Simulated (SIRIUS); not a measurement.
# Energy of KBr along an even scaling of the cell

System: KBr (Fm-3m, 2 atoms in the cell).
Method: Kohn-Sham DFT of a periodic cell, PBE, dojo-sr-pbe-0.4.1-standard, no spin polarisation (SIRIUS 7.10.0).

The 7 runs differ only in the geometry, by an even scaling of the cell at fixed fractional positions. The structure derives from an entry of the Crystallography Open Database.

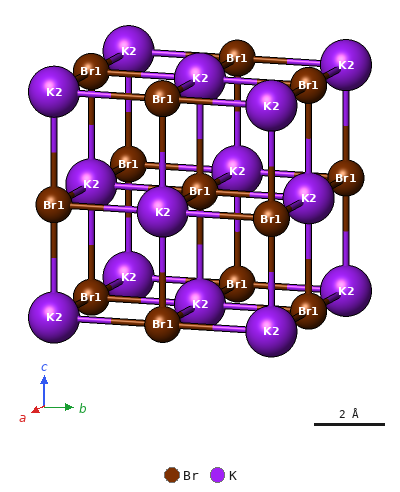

Figure 1. The structure of run 4 (ball-and-stick view of the cell 4 times as large as that of the calculation, set on its symmetry axes, seen slightly off an axis; atoms are numbered from 1 in the order of the input).

**Input of run 4**
```
{
  "control": {
    "processing_unit": "cpu",
    "verbosity": 2,
    "num_bands_to_print": 15,
    "print_forces": true,
    "print_stress": true
  },
  "parameters": {
    "electronic_structure_method": "pseudopotential",
    "xc_functionals": ["XC_GGA_X_PBE", "XC_GGA_C_PBE"],
    "gk_cutoff": 8.7,
    "pw_cutoff": 17.4,
    "ngridk": [7, 7, 7],
    "shiftk": [0, 0, 0],
    "smearing": "fermi_dirac",
    "smearing_width": 0.0018374661,
    "num_bands": 15,
    "num_mag_dims": 0,
    "num_dft_iter": 100,
    "energy_tol": 1e-08,
    "density_tol": 1e-06
  },
  "iterative_solver": {
    "type": "davidson",
    "min_tolerance": 1e-09,
    "tolerance_scale": [0.1, 0.25]
  },
  "mixer": {
    "type": "anderson",
    "beta": 0.7,
    "max_history": 8
  },
  "settings": {
    "tol_ne": 1e-10,
    "pseudo_grid_cutoff": 6.5
  },
  "unit_cell": {
    "lattice_vectors": [
      [0.0, 6.236096211265, 6.236096211265],
      [6.236096211265, 0.0, 6.236096211265],
      [6.236096211265, 6.236096211265, 0.0]
    ],
    "atom_coordinate_units": "lattice",
    "atom_types": ["Br", "K"],
    "atom_files": {
      "Br": "Br.json",
      "K": "K.json"
    },
    "atoms": {
      "Br": [
        [0.5, 0.5, 0.5]
      ],
      "K": [
        [0.0, 0.0, 0.0]
      ]
    }
  }
}
```

Command:
```bash
upf_to_json Br.upf
upf_to_json K.upf
OMP_NUM_THREADS=1 sirius.scf --input=sirius.json --output=out.json --task=0
```

Run 5 has the same physical settings and fractional positions; its lattice vectors (Å) are:
```
   0.000000    3.321855    3.321855
   3.321855    0.000000    3.321855
   3.321855    3.321855    0.000000
```

**Results, with one run withheld**

| run | volume per atom (Å³) | free energy per atom, from the lowest run given (meV) | pressure (GPa) | gap on the mesh (eV) |
| --- | --- | --- | --- | --- |
| 1 | 33.781 | 20.63 | 1.90 | 4.61 |
| 2 | 34.500 | 13.11 | 1.46 | 4.55 |
| 3 | 35.218 | 7.48 | 1.06 | 4.49 |
| 4 | 35.937 | 3.53 | 0.70 | 4.44 |
| 5 | 36.656 | ? | ? | ? |
| 6 | 37.374 | 0.00 | 0.10 | 4.33 |
| 7 | 38.093 | 0.11 | −0.15 | 4.28 |

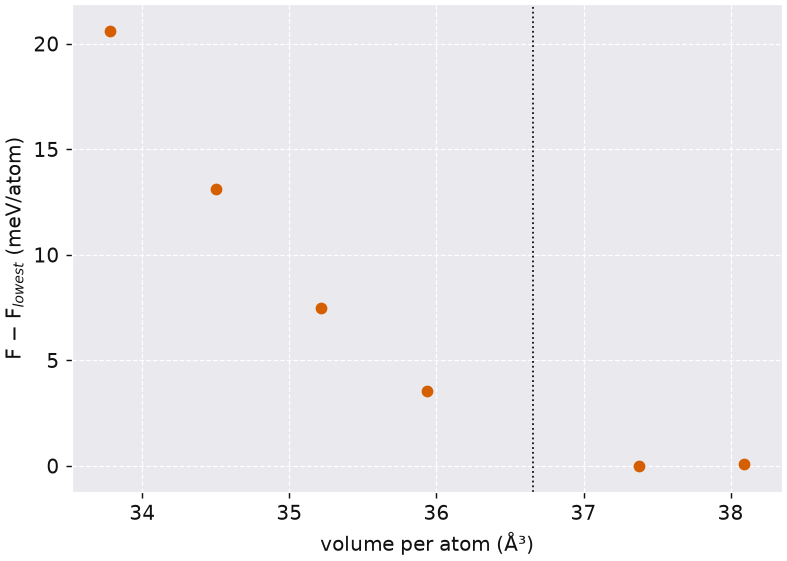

Figure 2. Free energy per atom of the runs given; the dotted line marks run 5.

Estimate the energy of run 5 from the others.

A cubic polynomial in V^(−2/3) (the Birch–Murnaghan form), fitted to the 6 runs given, misses them by under 0.01 meV per atom. With x = V^(−2/3) − 0.09212 Å⁻², it reads F = 4.3281 + 2859.6 x + 4.6873e+05 x² + 2.0732e+06 x³ (meV per atom). At run 5 it gives 1.09 meV per atom, and the run itself gives 1.09. The slope of the fit gives a pressure −dF/dV of 0.39 GPa there, and the run prints 0.39 GPa. The fit has its minimum at 37.660 Å³ per atom, where V d²F/dV² gives 13.5 GPa: the bulk modulus at this level, since symmetry fixes the shape and the positions. The gap on the mesh goes, without turning, from 4.61 eV in run 1 to 4.28 eV in run 7; run 5 has 4.38 eV. These are gaps of this functional on this mesh, which can miss the band edges; they aren't the measured gap.

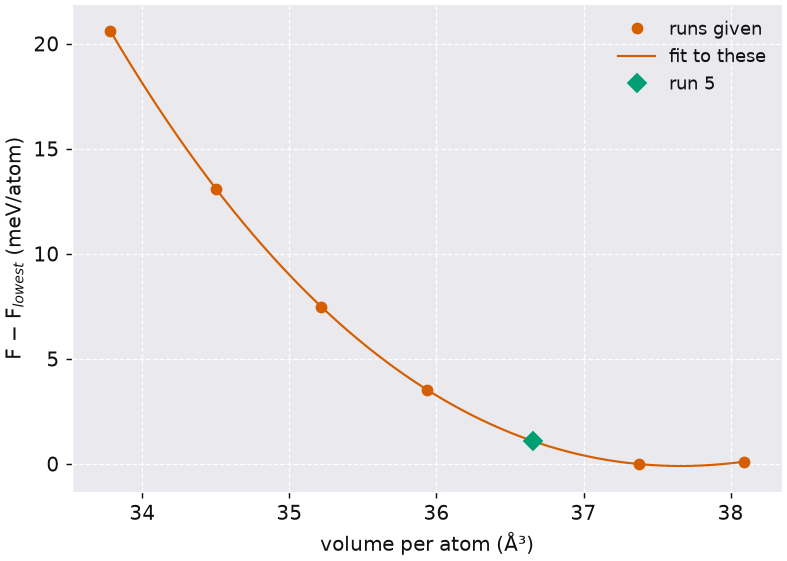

Figure 3. The fit and the withheld run.

**Some lines of the output (run 5)**
```
[...]
[find] Total energy                   :     -45.91829499 (Ha),     -91.83658997 (Ry)
[find] Free energy (E-TS)             :     -45.91829499 (Ha),     -91.83658997 (Ry)
[find] band gap (eV)                  :       4.38347171
[find] Efermi                         :       0.12259455
[find] Total energy                   :     -45.91829504 (Ha),     -91.83659007 (Ry)
[find] Free energy (E-TS)             :     -45.91829504 (Ha),     -91.83659007 (Ry)
[find] band gap (eV)                  :       4.38332318
[find] Efermi                         :       0.12260243
[find] Total energy                   :     -45.91829505 (Ha),     -91.83659010 (Ry)
[find] Free energy (E-TS)             :     -45.91829505 (Ha),     -91.83659010 (Ry)
[find] band gap (eV)                  :       4.38336309
[find] Efermi                         :       0.12260312
[find] band gap (eV)                  :       4.38334085
[find] Efermi                         :       0.12260299
```

Run times: 7 timed runs behind this (PBE single point; inputs of 2 atoms) took 42 to 49 s of wall time each (median 47 s), on one thread of Arm Neoverse V1. The hosts were shared with other jobs, which can slow a run.
